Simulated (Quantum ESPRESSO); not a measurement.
## Al: band-structure run (part 2 of 2)

The same run, continued: Al (Fm-3m, 1 atom in the cell); Kohn-Sham DFT of a periodic cell, PBE, PseudoDojo 0.4.1 SR PBE standard, no spin polarisation (Quantum ESPRESSO 7.5); cutoff 544.23 eV, 11×11×11 k-mesh, fermi-dirac of 0.05 eV. The structure derives from an entry of the Crystallography Open Database.

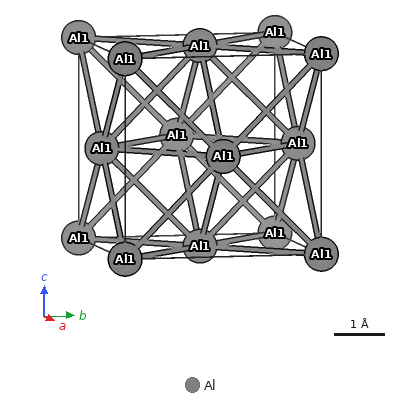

Figure 1. The input geometry (ball-and-stick view of the cell 4 times as large as that of the calculation, set on its symmetry axes, seen slightly off an axis; atoms are numbered from 1 in the order of the input).

## What the program printed, continued
```
          k = 0.3857 0.0000-0.0000 (   480 PWs)   bands (ev):

    -0.5691  14.9500  15.0023  15.0149  15.0149  18.4902

          k = 0.4500 0.0643-0.0643 (   480 PWs)   bands (ev):

     0.5242  11.9469  13.0558  14.5724  15.8529  19.2006

          k = 0.5143 0.1286-0.1286 (   470 PWs)   bands (ev):

     2.0387   8.9744  11.4925  14.5127  16.0906  21.5798

          k =-0.1286-0.5143 0.5143 (   478 PWs)   bands (ev):

     3.9514   6.3004  10.3413  14.8348  16.5309  24.4966

          k =-0.0643-0.4500 0.4500 (   477 PWs)   bands (ev):

     3.9673   6.2318   9.6523  15.5398  17.3449  26.1163

          k =-0.0000-0.3857 0.3857 (   481 PWs)   bands (ev):

     2.0435   8.3804   9.8744  16.6280  18.5422  25.5886

          k = 0.5143 0.0000-0.0000 (   472 PWs)   bands (ev):

     1.4624  10.9183  13.7817  14.0005  14.0005  17.4748

          k = 0.5785 0.0643-0.0643 (   470 PWs)   bands (ev):

     2.8156   9.1952  11.1535  13.8114  15.0127  18.4451

          k =-0.0643-0.5785 0.5785 (   474 PWs)   bands (ev):

     4.5382   7.8702   8.5159  14.0045  15.5276  21.0976

          k =-0.0000-0.5143 0.5143 (   476 PWs)   bands (ev):

     5.9825   6.1840   7.6337  14.5802  16.2546  24.2917

          k = 0.6428-0.0000 0.0000 (   468 PWs)   bands (ev):

     3.9766   7.3718  13.1938  13.4935  13.4935  16.9391

          k =-0.0000-0.6428 0.6428 (   470 PWs)   bands (ev):

     5.0885   6.4113  10.8736  13.5578  14.7303  18.1864

          k = 0.2571 0.1286 0.0000 (   484 PWs)   bands (ev):

    -1.7454  13.8754  15.0953  19.6964  19.8068  21.6105

          k = 0.3214 0.1928-0.0643 (   481 PWs)   bands (ev):

    -0.6421  10.9309  14.2159  17.8312  20.0432  23.0937

          k = 0.3857 0.2571-0.1286 (   477 PWs)   bands (ev):

     0.8885   7.8975  14.1026  16.3210  20.1061  22.3472

          k =-0.2571-0.3857 0.5143 (   471 PWs)   bands (ev):

     2.8305   5.1853  14.4031  15.2156  20.4570  21.2818

          k = 0.3857 0.1286-0.0000 (   482 PWs)   bands (ev):

    -0.2765  12.2325  13.5210  15.3123  18.2641  20.3332

          k = 0.4500 0.1928-0.0643 (   475 PWs)   bands (ev):

     1.1045   9.5514  12.8311  13.6768  18.8139  22.1521

          k =-0.1928-0.4500 0.5785 (   481 PWs)   bands (ev):

     2.8985   6.7794  12.2548  13.1212  19.1660  23.9609

          k =-0.1286-0.3857 0.5143 (   475 PWs)   bands (ev):

     4.3069   5.1124  11.4266  13.6740  19.8149  23.2417

          k =-0.0643-0.3214 0.4500 (   478 PWs)   bands (ev):

     2.2581   7.6212  11.0253  14.6692  20.8110  22.7161

          k = 0.0000-0.2571 0.3857 (   480 PWs)   bands (ev):

     0.5981  10.0306  11.5096  16.0633  22.0195  22.0886

          k = 0.5143 0.1286 0.0000 (   475 PWs)   bands (ev):

     1.7508  11.1329  11.1547  12.5541  17.1942  19.3857

          k =-0.1286-0.5143 0.6428 (   476 PWs)   bands (ev):

     3.3855   8.6991   9.7842  12.1277  18.0273  21.4691

          k =-0.0643-0.4500 0.5785 (   480 PWs)   bands (ev):

     5.3666   6.2216   8.8117  12.5377  18.6552  24.4220

          k = 0.0000-0.3857 0.5143 (   478 PWs)   bands (ev):

     4.0362   7.2815   8.7467  13.3995  19.5720  25.2817

          k =-0.0643-0.5785 0.7071 (   473 PWs)   bands (ev):

     4.2578   7.6498  10.5821  11.9879  16.6544  18.8870

          k =-0.0000-0.5143 0.6428 (   479 PWs)   bands (ev):

     5.6360   6.9677   8.4839  11.8467  17.7607  21.2317

          k =-0.1928-0.4500 0.7071 (   479 PWs)   bands (ev):

     2.6127   8.9307  10.3696  12.1111  21.0147  22.5342

          k =-0.1286-0.3857 0.6428 (   478 PWs)   bands (ev):

     4.5166   6.7860  10.1086  11.0197  21.9409  22.8341

          k =-0.0643-0.4500 0.7071 (   475 PWs)   bands (ev):

     5.0983   8.3808   8.4365   9.9833  20.4898  22.1892

          k = 0.0000-0.3857 0.6428 (   472 PWs)   bands (ev):

     6.4784   6.7326   8.1392  10.0168  21.7325  24.5553

     the Fermi energy is     7.8771 ev

!    total energy              =      -4.63589256 Ry
     estimated scf accuracy    <          4.1E-11 Ry
     smearing contrib. (-TS)   =      -0.00029474 Ry
     internal energy E=F+TS    =      -4.63559782 Ry

     The total energy is F=E-TS. E is the sum of the following terms:
     one-electron contribution =       2.91260372 Ry
     hartree contribution      =       0.00720637 Ry
     xc contribution           =      -2.16332301 Ry
     ewald contribution        =      -5.39208490 Ry

     convergence has been achieved in   6 iterations

     Forces acting on atoms (cartesian axes, Ry/au):

     atom    1 type  1   force =     0.00000000    0.00000000    0.00000000

     Total force =     0.000000     Total SCF correction =     0.000000

     Computing stress (Cartesian axis) and pressure

          total   stress  (Ry/bohr**3)                   (kbar)     P=       -6.64
  -0.00004513   0.00000000   0.00000000           -6.64        0.00        0.00
   0.00000000  -0.00004513   0.00000000            0.00       -6.64        0.00
   0.00000000   0.00000000  -0.00004513            0.00        0.00       -6.64

=------------------------------------------------------------------------------=
   JOB DONE.
=------------------------------------------------------------------------------=
```

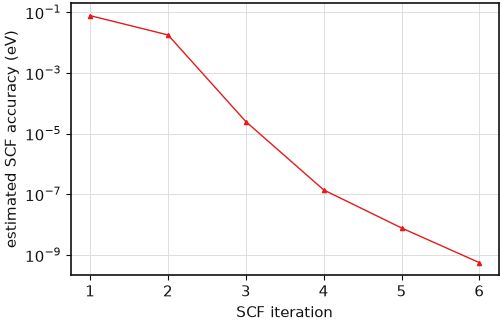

Figure 2. Convergence of the self-consistent field: estimated SCF accuracy against the iteration. The field takes 6 iterations in all.

This output came from the following input.

## Input file
```
&CONTROL
  calculation = 'scf'
  prefix = 'pwscf'
  outdir = './tmp'
  pseudo_dir = './pseudo'
  tprnfor = .true.
  tstress = .true.
  disk_io = 'low'
/
&SYSTEM
  ibrav = 0
  nat = 1
  ntyp = 1
  ecutwfc = 40
  nbnd = 6
  occupations = 'smearing'
  smearing = 'fd'
  degauss = 0.00367493
/
&ELECTRONS
  conv_thr = 2d-10
  electron_maxstep = 120
  mixing_beta = 0.5
/
ATOMIC_SPECIES
Al    26.9815 Al.upf
CELL_PARAMETERS angstrom
   0.0000000000    2.0248050000    2.0248050000
   2.0248050000    0.0000000000    2.0248050000
   2.0248050000    2.0248050000    0.0000000000
ATOMIC_POSITIONS angstrom
Al     0.0000000000    0.0000000000    0.0000000000
K_POINTS automatic
11 11 11 0 0 0
```

## File bands.in
```
&CONTROL
  calculation = 'bands'
  prefix = 'pwscf'
  outdir = './tmp'
  pseudo_dir = './pseudo'
  disk_io = 'low'
  verbosity = 'high'
/
&SYSTEM
  ibrav = 0
  nat = 1
  ntyp = 1
  ecutwfc = 40
  nbnd = 6
  occupations = 'smearing'
  smearing = 'fd'
  degauss = 0.00367493
/
&ELECTRONS
  conv_thr = 1d-08
  electron_maxstep = 120
  mixing_beta = 0.5
  diago_full_acc = .true.
/
ATOMIC_SPECIES
Al    26.9815 Al.upf
CELL_PARAMETERS angstrom
   0.0000000000    2.0248050000    2.0248050000
   2.0248050000    0.0000000000    2.0248050000
   2.0248050000    2.0248050000    0.0000000000
ATOMIC_POSITIONS angstrom
Al     0.0000000000    0.0000000000    0.0000000000
K_POINTS crystal
60
 0.0000000000  0.0000000000  0.0000000000 1
 0.0625000000  0.0000000000  0.0625000000 1
 0.1250000000  0.0000000000  0.1250000000 1
 0.1875000000  0.0000000000  0.1875000000 1
 0.2500000000  0.0000000000  0.2500000000 1
 0.3125000000  0.0000000000  0.3125000000 1
 0.3750000000  0.0000000000  0.3750000000 1
 0.4375000000  0.0000000000  0.4375000000 1
 0.5000000000  0.0000000000  0.5000000000 1
 0.5000000000  0.0625000000  0.5625000000 1
 0.5000000000  0.1250000000  0.6250000000 1
 0.5000000000  0.1875000000  0.6875000000 1
 0.5000000000  0.2500000000  0.7500000000 1
 0.4375000000  0.3125000000  0.7500000000 1
 0.3750000000  0.3750000000  0.7500000000 1
 0.3375000000  0.3375000000  0.6750000000 1
 0.3000000000  0.3000000000  0.6000000000 1
 0.2625000000  0.2625000000  0.5250000000 1
 0.2250000000  0.2250000000  0.4500000000 1
 0.1875000000  0.1875000000  0.3750000000 1
 0.1500000000  0.1500000000  0.3000000000 1
 0.1125000000  0.1125000000  0.2250000000 1
 0.0750000000  0.0750000000  0.1500000000 1
 0.0375000000  0.0375000000  0.0750000000 1
 0.0000000000  0.0000000000  0.0000000000 1
 0.0625000000  0.0625000000  0.0625000000 1
 0.1250000000  0.1250000000  0.1250000000 1
 0.1875000000  0.1875000000  0.1875000000 1
 0.2500000000  0.2500000000  0.2500000000 1
 0.3125000000  0.3125000000  0.3125000000 1
 0.3750000000  0.3750000000  0.3750000000 1
 0.4375000000  0.4375000000  0.4375000000 1
 0.5000000000  0.5000000000  0.5000000000 1
 0.5250000000  0.4500000000  0.5250000000 1
 0.5500000000  0.4000000000  0.5500000000 1
 0.5750000000  0.3500000000  0.5750000000 1
 0.6000000000  0.3000000000  0.6000000000 1
 0.6250000000  0.2500000000  0.6250000000 1
 0.5833333333  0.2500000000  0.6666666667 1
 0.5416666667  0.2500000000  0.7083333333 1
 0.5000000000  0.2500000000  0.7500000000 1
 0.5000000000  0.2857142857  0.7142857143 1
 0.5000000000  0.3214285714  0.6785714286 1
 0.5000000000  0.3571428571  0.6428571429 1
 0.5000000000  0.3928571429  0.6071428571 1
 0.5000000000  0.4285714286  0.5714285714 1
 0.5000000000  0.4642857143  0.5357142857 1
 0.5000000000  0.5000000000  0.5000000000 1
 0.4821428571  0.4821428571  0.5357142857 1
 0.4642857143  0.4642857143  0.5714285714 1
 0.4464285714  0.4464285714  0.6071428571 1
 0.4285714286  0.4285714286  0.6428571429 1
 0.4107142857  0.4107142857  0.6785714286 1
 0.3928571429  0.3928571429  0.7142857143 1
 0.3750000000  0.3750000000  0.7500000000 1
 0.6250000000  0.2500000000  0.6250000000 1
 0.5937500000  0.1875000000  0.5937500000 1
 0.5625000000  0.1250000000  0.5625000000 1
 0.5312500000  0.0625000000  0.5312500000 1
 0.5000000000  0.0000000000  0.5000000000 1
```

Launch command:
```bash
OMP_NUM_THREADS=1 pw.x -in pw.in > pw.out
OMP_NUM_THREADS=1 pw.x -in bands.in > bands.out
```

## Key numbers

```csv
quantity,value
outcome,converged
space group (tolerance 0.01 Å),Fm-3m (225)
electrons treated,3
free energy,−63.0745 eV
Fermi energy,7.877 eV
gap on the k-point mesh,none (metallic)
pressure,−0.66 GPa
largest force (length of the vector),under 0.001 eV/Å
hardware,"1 thread of Intel Xeon @ 2.50GHz (Skylake/Cascade Lake), 16 GiB of memory available, shared host"
wall time,6.5 s
peak memory,0.09 GiB
```
